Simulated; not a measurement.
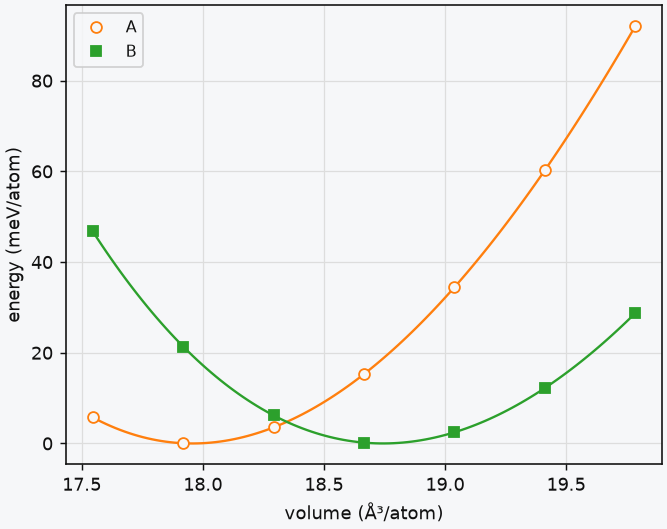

The figure compares two calculations of the energy against volume, each curve from its own zero. The first is for Ta₂Se, space group P4/nmm (No. 129).

The cell holds 6 atoms.

Method: plane-wave DFT, no spin polarisation; energies at scaled volumes of the given cell, shape and fractions fixed, counted from the fit's minimum, third-order Birch-Murnaghan fit. Level: LDA.

k mesh 8×8×3; occupations Fermi–Dirac; smearing width 0.05 eV; potentials built-in PAW; wave cutoff 420 eV; density cutoff 1680 eV.

In the second, the level changes from LDA to r2SCAN. The second calculation uses wave cutoff 500.0 eV.

> Which of A and B is the second calculation, and what did the change do?

B. The equilibrium volume rises from 17.96 to 18.74 Å³/atom (+4.3 %) and the bulk modulus falls from 188 to 175 GPa (−6.9 %).

For both, limits of the calculation: shape and atomic fractions are frozen while scaling, which makes layered, chain and framework solids too stiff.

V0 and the bulk modulus come from third-order Birch–Murnaghan fits.

Timing: 16 timed runs behind this (inputs of 6 atoms) needed 5.4 s to 1.8 min of wall time each (median 14 s), on one thread of Intel Xeon at 2.3 GHz. For example: LDA single point (7 runs), 5.4 to 6.9 s each; r2SCAN equation of state, 1.8 min. The times give a sense of scale, and aren't a controlled comparison. The hosts were shared, and the program was a development build.
